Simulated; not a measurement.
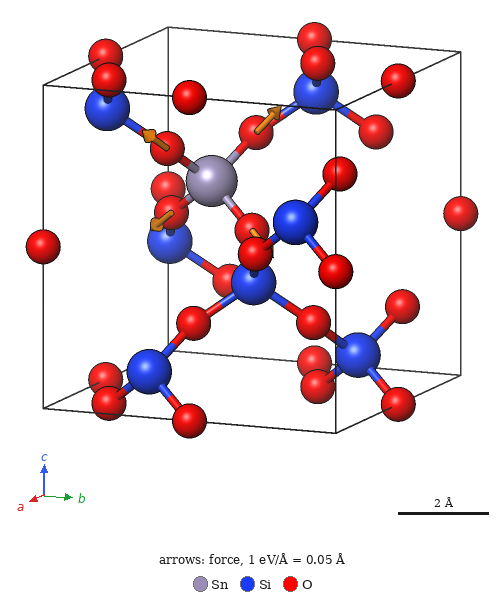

Starting geometry of a defect cell of composition Si$_{7}$SnO$_{16}$ with the computed forces as orange arrows. A ball-and-stick model of the cell of the calculation (origin shifted), seen slightly off an axis.

All numbers below come from an electronic-structure code, DFT PBE, scalar-relativistic, plane waves, PAW. Settings: plane-wave cutoff 420 eV; k-point mesh 2 × 2 × 2; occupations gaussian; smearing width 0.02 eV; mesh shifted by (0.5, 0.5, 0.5); no spin polarisation; atoms relaxed in a fixed cell; force threshold 0.03 eV/Å; at most 40 steps.

**Is this structure relaxed? If not, where do the atoms go?**

It isn't relaxed: the largest force vector, on O atoms, is 18.39 eV/Å. The final displacements follow the starting forces only in part (cosine between the two patterns 0.48). Over 5 accepted moves (6 points after the start) the energy falls by 8.618 eV per cell of the calculation. Largest force component: 14 eV/Å at the start, 0.02 eV/Å at the end. 1 step only repeated the SCF at the same geometry. The largest moves, 0.44 Å, are those of O atoms. Largest moves by element: O 0.44 Å, Si 0.18 Å. Sn stays in place. The cell stays as it was. Among the contacts that change: O–Sn 1.626 → 1.944 Å, O–Si 1.626 → 1.637 Å. Bond angles that change, for instance: Sn–O–Si 146.8° → 127.0°, Si–O–Si 146.8° → 140.6°, O–Si–O 111.0° → 116.0°. The run took 8.3 s on 8 threads of Arm Neoverse V1, on a shared host, peak memory 0.56 GiB.

Limits of the set-up: the periodic images lie only 7.1 Å apart, so the values are limited by the cell's size.
